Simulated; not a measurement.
**Ga14BiAs16: geometry relaxation (part 1 of 5)**

Ga14BiAs16 (defect cell, 31 atoms in the cell), computed with DFT PBE, scalar-relativistic, plane waves, PAW, spin-polarised.

The structure derives from an entry of the Crystallography Open Database.

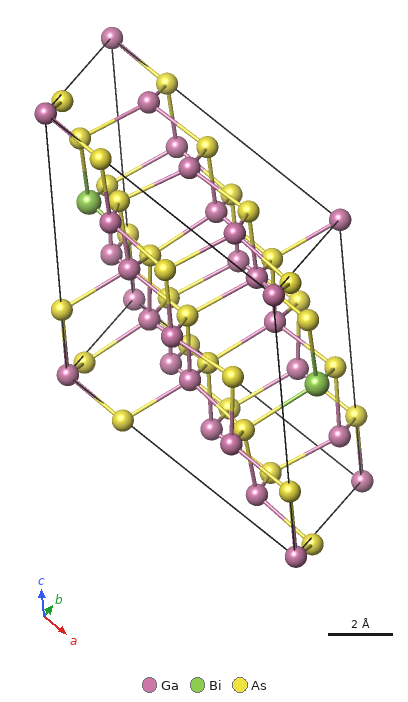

**Figure 1.** The starting structure (ball-and-stick view of the cell of the calculation, seen slightly off an axis).

The input
```yaml
crystal:
  lattice:
    - [-5.7453846371, 5.7453846371, -5.7453846371]
    - [5.7453846371, -5.7453846371, -5.7453846371]
    - [-5.7453846371, -5.7453846371, 5.7453846371]
  atoms:
    - { symbol: Ga, position: [0.7590516613, 0.2517342132, 0.9955238224] }
    - { symbol: Ga, position: [0.4915063825, 0.2477812117, 0.2496375389] }
    - { symbol: Ga, position: [0.2596856152, 0.0164132358, 0.7581362719] }
    - { symbol: Ga, position: [0.2516067993, 0.2423335752, 0.5085400455] }
    - { symbol: Ga, position: [0.9998762244, 1.0117462345, 0.9956669031] }
    - { symbol: Ga, position: [0.7482350887, -0.0093827345, 0.256842343] }
    - { symbol: Ga, position: [0.5082891663, 0.7561529435, 0.7580337735] }
    - { symbol: Ga, position: [0.5091872057, -0.0001085692, 0.4998443873] }
    - { symbol: Ga, position: [0.2397016623, 0.7406897996, 0.9946973872] }
    - { symbol: Ga, position: [-0.0001088314, 0.7530136301, 0.2424618754] }
    - { symbol: Ga, position: [0.760075408, 0.500845518, 0.7549140661] }
    - { symbol: Ga, position: [0.7400947594, 0.7566291194, 0.4983594146] }
    - { symbol: Ga, position: [0.4905289117, 0.4905815751, 0.9905102475] }
    - { symbol: Ga, position: [0.2407072672, 0.4925424294, 0.2363022665] }
    - { symbol: Bi, position: [-0.0001169887, 0.5023690849, 0.5145743729] }
    - { symbol: As, position: [-0.0001014007, 0.4552173149, 0.772457112], spin: 0.75 }
    - { symbol: As, position: [0.7477380394, 0.4993608908, 0.0001759664] }
    - { symbol: As, position: [0.4972047799, 0.4986335439, 0.2468519825] }
    - { symbol: As, position: [0.2279823429, 0.2493812749, 0.7500789825], spin: 0.75 }
    - { symbol: As, position: [0.2686254777, 0.4977957862, 0.499303471] }
    - { symbol: As, position: [-0.0001253535, 0.2549585964, -0.0274204007], spin: 0.75 }
    - { symbol: As, position: [0.7311527529, 0.2290426536, 0.2305748843] }
    - { symbol: As, position: [0.5025953914, 0.0013155684, 0.7495497739] }
    - { symbol: As, position: [0.5042781273, 0.250588947, 0.5041919964] }
    - { symbol: As, position: [0.2457022724, -0.0045517148, -0.0032488961] }
    - { symbol: As, position: [-7.92636e-05, 0.0045783114, 0.2467907713] }
    - { symbol: As, position: [0.7540774635, 0.7496014258, 0.750941096] }
    - { symbol: As, position: [0.7717647364, 0.0212707217, 0.5219718504], spin: 0.75 }
    - { symbol: As, position: [0.495502043, 0.7462182997, -0.0001864123] }
    - { symbol: As, position: [0.2520120208, 0.7514770686, 0.25227677] }
    - { symbol: As, position: [-0.0001159061, 0.7735564617, 0.5002876654] }
  host:
    lattice:
      - [0.0, 2.8726923185, 2.8726923185]
      - [2.8726923185, 0.0, 2.8726923185]
      - [2.8726923185, 2.8726923185, 0.0]
    atoms:
      - { symbol: Ga, position: [0.0, 0.0, 0.0] }
      - { symbol: As, position: [0.25, 0.25, 0.25] }
basis:
  ecutwfc: 420
  xc_grid: 2
kpoints:
  mp_grid: { grid: [2, 2, 2], shift: [0.5, 0.5, 0.5] }
hamiltonian:
  xc: pbe
scf:
  occupations: { method: gaussian, width: 0.02 }
output:
  forces: true
  stress: false
  eigenvalues: true
  populations: true
  charged_corrections: { defect_position: [0.0, 0.25, 0.75] }
  write_density: true
  write_potential: true
  elf: true
  volumetric_format: npy
magnetization:
  spin_polarized: true
relax:
  adjacent_minimum: "off"
  f_tol: 0.025
  max_steps: 60
```

Run on 8 threads of Arm Neoverse V2, 24 GiB of memory available, shared host.

Launched with:
```bash
dft run input.yaml --threads 8 --pin off --max-ram 22528MiB --backend cpu --events-out ev --progress --plain --runs-dir out
```

Log
```
Engine: dft, aarch64-unknown-linux-gnu
Pseudopotentials: kind: paw
Pseudopotential: Ga, paw, valence charge 13, recommended cutoff 420 eV (normal), Ga.paw
Pseudopotential: Bi, paw, valence charge 15, recommended cutoff 420 eV (normal), Bi.paw
Pseudopotential: As, paw, valence charge 15, recommended cutoff 420 eV (normal), As.paw
Functional definition: PBE
  parameter kappa = 0.804
  parameter beta = 0.06672455060314922
  exchange = pbe_x(kappa = kappa, mu = beta*pi^2/3)
  correlation = pbe_c(beta = beta)
Crystal: 31 atoms, lattice volume = 758.608 Å³
Basis set: ecut = 420 eV, 14771 PW (Γ), exchange–correlation on 144×144×144 points (8 copies of the dense FFT grid, shifted against one another)
Bands: 264, of which v1, the nominal top of the filled ones, is band 219 counted from 1 (218 counted from 0)
Symmetry: 1 space group operations
Space group: P1 (ITA 1), of the structure as read, at distance tolerance 9.1e-5 Å
Magnetic group: BNS 1.1 (UNI 1), of the structure as read, at distance tolerance 9.1e-5 Å
k-points: 4 of 8 (time reversal used)
Non-local potential: Ga, projectors of the file, l = 0: 2, l = 1: 2, l = 2: 3, l = 3: 1
Non-local potential: Bi, projectors of the file, l = 0: 2, l = 1: 2, l = 2: 2, l = 3: 2
Non-local potential: As, projectors of the file, l = 0: 2, l = 1: 2, l = 2: 3, l = 3: 1
PAW form: soft (Blöchl's): semilocal exchange-correlation on the pseudo side does not see the compensation charge
PAW one-centre angular grid: Ga, 590 points (default); XC on 64 Gauss nodes
PAW one-centre angular grid: Bi, 590 points (default); XC on 64 Gauss nodes
PAW one-centre angular grid: As, 590 points (default); XC on 64 Gauss nodes
Initial density: superposition of atomic densities (chi_scale 0.1, normalization cell)
Starting moments: Σ|m| = 3 μB on 4 of 31 sites
Initial wavefunctions: pseudopotential atomic-orbital guess
Functional: x = pbe(κ = 0.804, μ = 0.2195149727645171), c = pbe(β = 0.06672455060314922)
iter 1 solved again at ethr=2.54e-3 eV; its pass at ethr=3.10e-3 eV (dr2=1.11e1 eV) is discarded
SCF iter   1: F=—  HF=-143066.035166 eV  |F-HF|=—  |Δ(HF+E_count)|=         —  Δρ=2.59e-2 (↑2.59e-2 ↓2.57e-2)  dr2=1.11e1  dr2_m=2.74e0  M=0.999 μB ∫|m|=1.027 μB  β_m=0.30  ethr=2.54e-3  ⟨swp⟩=1.0  Hψ=10349  notcnv=0
preconditioner: auto → Resta (q_TF=auto, 2.489 Å⁻¹)  ε∞=3.6  [insulator: Δε(μ)=0.024 eV  Ē_g=13.960 eV  σ=0.020 eV  W_gap=0.51  n_scr=200 (ndim 8)  ℏωp=22.4 eV  f_vac=0.005  D(μ)=21.76/eV (n_scr^D=140)  ε∞_Penn≈3.6]
spin=Collinear: Resta preconditioning applied to the charge; magnetization (m = ρ↑ − ρ↓) channel mixes plain (no charge-response kernel on spin).
SCF iter   2: F=—  HF=-143064.737881 eV  |F-HF|=—  |Δ(HF+E_count)|=    1.30e0  Δρ=1.86e-2 (↑1.86e-2 ↓1.84e-2)  dr2=4.75e0  dr2_m=1.36e0  M=0.728 μB ∫|m|=0.790 μB  β_m=0.30  ethr=2.54e-3  ⟨swp⟩=2.2  Hψ=2478  notcnv=0
preconditioner: auto → Kerker (q_TF=auto, 2.489 Å⁻¹)  [metal: Δε(μ)=0.011 eV  Ē_g=14.157 eV  σ=0.020 eV  W_gap=0.30  n_scr=200 (ndim 8)  ℏωp=22.4 eV  f_vac=0.010  D(μ)=19.67/eV (n_scr^D=134)]
spin=Collinear: Kerker preconditioning applied to the charge; magnetization (m = ρ↑ − ρ↓) channel mixes plain (no charge-response kernel on spin).
SCF iter   3: F=—  HF=-143064.107712 eV  |F-HF|=—  |Δ(HF+E_count)|=   6.30e-1  Δρ=1.10e-2 (↑1.10e-2 ↓1.09e-2)  dr2=8.43e-1  dr2_m=6.79e-1  M=0.507 μB ∫|m|=0.590 μB  β_m=0.30  ethr=1.09e-3  ⟨swp⟩=3.9  Hψ=3150  notcnv=0  defer=41
SCF iter   4: F=—  HF=-143064.126560 eV  |F-HF|=—  |Δ(HF+E_count)|=   1.88e-2  Δρ=7.26e-3 (↑7.21e-3 ↓7.26e-3)  dr2=3.77e-1  dr2_m=3.36e-1  M=0.504 μB ∫|m|=0.567 μB  β_m=0.30  ethr=1.93e-4  ⟨swp⟩=3.0  Hψ=3416  notcnv=0  defer=302
SCF iter   5: F=—  HF=-143064.139119 eV  |F-HF|=—  |Δ(HF+E_count)|=   1.26e-2  Δρ=5.02e-3 (↑4.96e-3 ↓5.02e-3)  dr2=5.69e-2  dr2_m=1.66e-1  M=0.506 μB ∫|m|=0.555 μB  β_m=0.30  ethr=8.63e-5  ⟨swp⟩=3.8  Hψ=3034  notcnv=0  defer=302
SCF iter   6: F=—  HF=-143064.146114 eV  |F-HF|=—  |Δ(HF+E_count)|=   6.99e-3  Δρ=3.52e-3 (↑3.52e-3 ↓3.50e-3)  dr2=2.15e-2  dr2_m=8.24e-2  M=0.486 μB ∫|m|=0.528 μB  β_m=0.30  ethr=1.30e-5  ⟨swp⟩=2.0  Hψ=3460  notcnv=0  defer=302
SCF iter   7: F=—  HF=-143064.160858 eV  |F-HF|=—  |Δ(HF+E_count)|=   1.47e-2  Δρ=2.46e-3 (↑2.43e-3 ↓2.46e-3)  dr2=2.58e-3  dr2_m=4.11e-2  M=0.455 μB ∫|m|=0.494 μB  β_m=0.30  ethr=4.91e-6  ⟨swp⟩=2.5  Hψ=3044  notcnv=0  defer=302
Mixer restart at iter 7: flushing history
spin-set hold released at iteration 7 (site moments contracting): the magnetisation degrees of freedom join the quasi-Newton model from the next iteration; the mixer history was flushed
SCF iter   8: F=—  HF=-143064.162626 eV  |F-HF|=—  |Δ(HF+E_count)|=   1.77e-3  Δρ=1.76e-3 (↑1.70e-3 ↓1.76e-3)  dr2=2.07e-3  dr2_m=2.05e-2  M=0.435 μB ∫|m|=0.471 μB  β_m=0.65  ethr=5.91e-7  ⟨swp⟩=2.0  Hψ=3513  notcnv=0  defer=302
preconditioner: auto → Resta (q_TF=auto, 2.489 Å⁻¹)  ε∞=3.4  [insulator: Δε(μ)=0.029 eV  Ē_g=14.340 eV  σ=0.020 eV  W_gap=0.70  n_scr=200 (ndim 8)  ℏωp=22.4 eV  f_vac=0.076  D(μ)=10.11/eV (n_scr^D=54)  ε∞_Penn≈3.4]
spin=Collinear: Resta preconditioning applied to the charge; magnetization (m = ρ↑ − ρ↓) channel mixes plain (no charge-response kernel on spin).
SCF iter   9: F=—  HF=-143064.167383 eV  |F-HF|=—  |Δ(HF+E_count)|=   4.76e-3  Δρ=1.69e-4 (↑1.69e-4 ↓1.51e-4)  dr2=5.81e-4  dr2_m=9.70e-5  M=0.368 μB ∫|m|=0.393 μB  β_m=0.57  ethr=4.73e-7  ⟨swp⟩=2.0  Hψ=3527  notcnv=0  defer=302
SCF iter  10: F=—  HF=-143064.167108 eV  |F-HF|=—  |Δ(HF+E_count)|=   2.75e-4  Δρ=1.12e-4 (↑1.00e-4 ↓1.12e-4)  dr2=1.37e-4  dr2_m=5.93e-5  M=0.355 μB ∫|m|=0.378 μB  β_m=0.79  ethr=1.33e-7  ⟨swp⟩=2.0  Hψ=3400  notcnv=0  defer=302
SCF iter  11: F=—  HF=-143064.167369 eV  |F-HF|=—  |Δ(HF+E_count)|=   2.61e-4  Δρ=6.81e-5 (↑6.18e-5 ↓6.81e-5)  dr2=5.18e-5  dr2_m=2.20e-5  M=0.326 μB ∫|m|=0.345 μB  β_m=0.82  ethr=3.13e-8  ⟨swp⟩=2.0  Hψ=3401  notcnv=0  defer=302
SCF iter  12: F=—  HF=-143064.167445 eV  |F-HF|=—  |Δ(HF+E_count)|=   7.61e-5  Δρ=3.23e-5 (↑2.98e-5 ↓3.23e-5)  dr2=5.41e-6  dr2_m=5.70e-6  M=0.301 μB ∫|m|=0.317 μB  β_m=0.89  ethr=3.58e-9  ⟨swp⟩=14.1  Hψ=19602  notcnv=0
SCF iter  13: F=—  HF=-143064.167466 eV  |F-HF|=—  |Δ(HF+E_count)|=   2.14e-5  Δρ=2.09e-5 (↑1.92e-5 ↓2.09e-5)  dr2=4.85e-6  dr2_m=2.38e-6  M=0.284 μB ∫|m|=0.298 μB  β_m=0.94  ethr=1.24e-9  ⟨swp⟩=11.9  Hψ=18932  notcnv=0
SCF iter  14: F=—  HF=-143064.167477 eV  |F-HF|=—  |Δ(HF+E_count)|=   1.07e-5  Δρ=7.55e-6 (↑7.55e-6 ↓6.96e-6)  dr2=2.34e-6  dr2_m=1.44e-7  M=0.270 μB ∫|m|=0.283 μB  β_m=0.87  ethr=1.11e-9  ⟨swp⟩=11.9  Hψ=19131  notcnv=0
SCF iter  15: F=—  HF=-143064.167479 eV  |F-HF|=—  |Δ(HF+E_count)|=   1.74e-6  Δρ=4.74e-6 (↑4.74e-6 ↓4.73e-6)  dr2=1.02e-6  dr2_m=9.07e-8  M=0.261 μB ∫|m|=0.274 μB  β_m=0.82  ethr=5.35e-10  ⟨swp⟩=10.0  Hψ=18211  notcnv=0
SCF iter  16: F=-143064.167479 eV  HF=-143064.167479 eV  |F-HF|=6.40e-10  |Δ(HF+E_count)|=   2.31e-7  Δρ=1.32e-6 (↑1.29e-6 ↓1.32e-6)  dr2=8.67e-8  dr2_m=4.82e-9  M=0.259 μB ∫|m|=0.271 μB  ethr=2.33e-10  ⟨swp⟩=9.0  Hψ=14875  notcnv=0
SCF 1 converged in 16 iterations: F = -143064.167479 eV  dr2 = 8.67e-8
  Residual-converged pass: ⟨swp⟩=1.1  Hψ=2145  notcnv=0  max |occ|·‖R‖ = 7.0e-9 eV (tolerance 1.0e-8 eV)  dr2=8.67e-8  dr2_m=4.82e-9  dr2_onsite=1.76e-8  max |Δocc| = 8.9e-14
  greatest PAW one-centre occupation: 0.999 electrons in one spin orbital (limit 2), on the As atom at site 15 (counted from 0), in its partial waves of l = 2
relax step   1: F+E_penalty+E_count = -143064.16747876 eV  Δ(F+E_penalty+E_count) = +0.000e0 eV  max|allowed force component| = 3.809e-2 eV/Å  Δτ_max = 0.0000 Å  (16 SCF iters, dr2 threshold 1.56e-5 eV, accepted)
Initial density: handed on by an earlier stage of this run
Starting moments: Σ|m| = 3 μB on 4 of 31 sites; this step starts from the density that it was given
Initial wavefunctions: those handed on with the density
iter 1 solved again at ethr=2.71e-7 eV; its pass at ethr=3.10e-3 eV (dr2=1.18e-3 eV) is discarded
SCF iter   1: F=—  HF=-143064.168613 eV  |F-HF|=—  |Δ(HF+E_count)|=         —  Δρ=4.95e-4 (↑4.59e-4 ↓4.95e-4)  dr2=1.20e-3  dr2_m=1.23e-3  M=0.329 μB ∫|m|=0.339 μB  β_m=0.30  ethr=2.71e-7  ⟨swp⟩=2.0  Hψ=5464  notcnv=0  defer=304
preconditioner: auto → Kerker (q_TF=auto, 2.489 Å⁻¹)  [metal: Δε(μ)=0.015 eV  Ē_g=14.342 eV  σ=0.020 eV  W_gap=0.40  n_scr=200 (ndim 8)  ℏωp=22.4 eV  f_vac=0.079  D(μ)=15.19/eV (n_scr^D=86)]
spin=Collinear: Kerker preconditioning applied to the charge; magnetization (m = ρ↑ − ρ↓) channel mixes plain (no charge-response kernel on spin).
SCF iter   2: F=—  HF=-143064.169044 eV  |F-HF|=—  |Δ(HF+E_count)|=   4.31e-4  Δρ=3.65e-4 (↑3.38e-4 ↓3.65e-4)  dr2=7.86e-4  dr2_m=6.59e-4  M=0.343 μB ∫|m|=0.354 μB  β_m=0.65  ethr=2.71e-7  ⟨swp⟩=2.0  Hψ=2018  notcnv=0  defer=304
SCF iter   3: F=—  HF=-143064.169697 eV  |F-HF|=—  |Δ(HF+E_count)|=   6.54e-4  Δρ=8.23e-5 (↑7.19e-5 ↓8.23e-5)  dr2=1.71e-4  dr2_m=3.13e-5  M=0.399 μB ∫|m|=0.414 μB  β_m=0.82  ethr=1.80e-7  ⟨swp⟩=2.0  Hψ=3002  notcnv=0  defer=304
preconditioner: auto → Resta (q_TF=auto, 2.489 Å⁻¹)  ε∞=3.4  [insulator: Δε(μ)=0.025 eV  Ē_g=14.342 eV  σ=0.020 eV  W_gap=0.62  n_scr=200 (ndim 8)  ℏωp=22.4 eV  f_vac=0.079  D(μ)=10.69/eV (n_scr^D=54)  ε∞_Penn≈3.4]
spin=Collinear: Resta preconditioning applied to the charge; magnetization (m = ρ↑ − ρ↓) channel mixes plain (no charge-response kernel on spin).
SCF iter   4: F=—  HF=-143064.169744 eV  |F-HF|=—  |Δ(HF+E_count)|=   4.68e-5  Δρ=3.54e-5 (↑3.14e-5 ↓3.54e-5)  dr2=6.61e-5  dr2_m=3.16e-6  M=0.407 μB ∫|m|=0.425 μB  β_m=0.75  ethr=3.92e-8  ⟨swp⟩=2.0  Hψ=3559  notcnv=0  defer=304
SCF iter   5: F=—  HF=-143064.169400 eV  |F-HF|=—  |Δ(HF+E_count)|=   3.44e-4  Δρ=1.83e-5 (↑1.83e-5 ↓1.82e-5)  dr2=4.91e-6  dr2_m=1.96e-6  M=0.419 μB ∫|m|=0.437 μB  β_m=0.85  ethr=1.51e-8  ⟨swp⟩=2.0  Hψ=3038  notcnv=0  defer=304
SCF iter   6: F=—  HF=-143064.169406 eV  |F-HF|=—  |Δ(HF+E_count)|=   6.04e-6  Δρ=6.94e-6 (↑5.65e-6 ↓6.94e-6)  dr2=1.09e-6  dr2_m=1.96e-7  M=0.424 μB ∫|m|=0.444 μB  β_m=0.80  ethr=1.12e-9  ⟨swp⟩=2.0  Hψ=3559  notcnv=0  defer=304
SCF iter   7: F=—  HF=-143064.169407 eV  |F-HF|=—  |Δ(HF+E_count)|=   4.19e-7  Δρ=2.29e-6 (↑2.29e-6 ↓1.90e-6)  dr2=1.28e-7  dr2_m=1.48e-8  M=0.426 μB ∫|m|=0.446 μB  β_m=0.79  ethr=2.50e-10  ⟨swp⟩=2.0  Hψ=3559  notcnv=0  defer=304
iter 8 did not close the SCF: its close was put off for a magnetic moment that had not settled (scf_convergence_deferred on its scf_iter line)
SCF iter   8: F=-143064.169407 eV  HF=-143064.169407 eV  |F-HF|=6.40e-9  |Δ(HF+E_count)|=   3.81e-8  Δρ=7.17e-7 (↑7.17e-7 ↓6.52e-7)  dr2=1.52e-8  dr2_m=1.21e-9  M=0.427 μB ∫|m|=0.447 μB  β_m=0.75  ethr=2.29e-11  ⟨swp⟩=12.1  Hψ=14745  notcnv=0
SCF iter   9: F=-143064.169407 eV  HF=-143064.169407 eV  |F-HF|=8.73e-10  |Δ(HF+E_count)|=   5.12e-9  Δρ=2.65e-7 (↑2.65e-7 ↓2.43e-7)  dr2=1.61e-9  dr2_m=1.39e-10  M=0.427 μB ∫|m|=0.447 μB  ethr=3.47e-12  ⟨swp⟩=5.0  Hψ=11513  notcnv=0
SCF 2 converged in 9 iterations: F = -143064.169407 eV  dr2 = 1.61e-9
[... from here on the iterations of each SCF are left out, up to the last one ...]
relax step   2: F+E_penalty+E_count = -143064.16940688 eV  Δ(F+E_penalty+E_count) = -1.928e-3 eV  max|allowed force component| = 4.101e-2 eV/Å  Δτ_max = 0.0089 Å  (9 SCF iters, accepted)
[... from here on the SCF iterations and repeated set-up lines of each step are left out, up to the last step ...]
SCF 3 converged in 11 iterations: F = -143064.154857 eV  dr2 = 1.79e-9
relax step   3: F+E_penalty+E_count = -143064.15485744 eV  Δ(F+E_penalty+E_count) = +1.455e-2 eV  max|allowed force component| = 2.526e-1 eV/Å  Δτ_max = 0.0649 Å  (11 SCF iters, rejected (line search))
SCF 4 converged in 12 iterations: F = -143064.171712 eV  dr2 = 9.68e-9
relax step   4: F+E_penalty+E_count = -143064.17171186 eV  Δ(F+E_penalty+E_count) = -2.305e-3 eV  max|allowed force component| = 6.656e-2 eV/Å  Δτ_max = 0.0271 Å  (12 SCF iters, accepted)
SCF 5 converged in 5 iterations: F = -143064.172460 eV  dr2 = 6.83e-8
relax step   5: F+E_penalty+E_count = -143064.17245991 eV  Δ(F+E_penalty+E_count) = -7.481e-4 eV  max|allowed force component| = 4.032e-2 eV/Å  Δτ_max = 0.0069 Å  (5 SCF iters, dr2 threshold 4.43e-6 eV, accepted)
SCF 6 converged in 9 iterations: F = -143064.173956 eV  dr2 = 3.95e-9
relax step   6: F+E_penalty+E_count = -143064.17395645 eV  Δ(F+E_penalty+E_count) = -1.497e-3 eV  max|allowed force component| = 2.314e-2 eV/Å  Δτ_max = 0.0478 Å  (9 SCF iters, accepted)
SCF 7 converged in 9 iterations: F = -143064.175471 eV  dr2 = 1.60e-9
relax step   7: F+E_penalty+E_count = -143064.17547093 eV  Δ(F+E_penalty+E_count) = -1.514e-3 eV  max|allowed force component| = 2.309e-2 eV/Å  Δτ_max = 0.0493 Å  (9 SCF iters, accepted)
SCF 8 converged in 10 iterations: F = -143064.176885 eV  dr2 = 7.73e-8
relax step   8: F+E_penalty+E_count = -143064.17688539 eV  Δ(F+E_penalty+E_count) = -1.414e-3 eV  max|allowed force component| = 6.348e-2 eV/Å  Δτ_max = 0.1122 Å  (10 SCF iters, accepted)
SCF 9 converged in 5 iterations: F = -143064.178228 eV  dr2 = 2.60e-6
relax step   9: F+E_penalty+E_count = -143064.17822792 eV  Δ(F+E_penalty+E_count) = -1.343e-3 eV  max|allowed force component| = 5.434e-2 eV/Å  Δτ_max = 0.0213 Å  (5 SCF iters, dr2 threshold 4.01e-6 eV, accepted)
SCF 10 converged in 5 iterations: F = -143064.178281 eV  dr2 = 8.90e-7
relax step  10: F+E_penalty+E_count = -143064.17828127 eV  Δ(F+E_penalty+E_count) = -5.335e-5 eV  max|allowed force component| = 5.379e-2 eV/Å  Δτ_max = 0.0118 Å  (5 SCF iters, dr2 threshold 2.16e-6 eV, accepted)
SCF 11 converged in 7 iterations: F = -143064.178808 eV  dr2 = 1.95e-6
relax step  11: F+E_penalty+E_count = -143064.17880842 eV  Δ(F+E_penalty+E_count) = -5.271e-4 eV  max|allowed force component| = 1.758e-2 eV/Å  Δτ_max = 0.0484 Å  (7 SCF iters, dr2 threshold 2.12e-6 eV, accepted)
SCF 12 converged in 4 iterations: F = -143064.178810 eV  dr2 = 7.70e-8
relax step  12: F+E_penalty+E_count = -143064.17881037 eV  Δ(F+E_penalty+E_count) = -1.949e-6 eV  max|allowed force component| = 1.758e-2 eV/Å  Δτ_max = 0.0000 Å  (4 SCF iters, accepted)
```

The PBE relaxation behind this (31 atoms in its input) took 12 min on 8 threads of Arm Neoverse V2. The machine was shared, so the time is rough. The program was a development build.
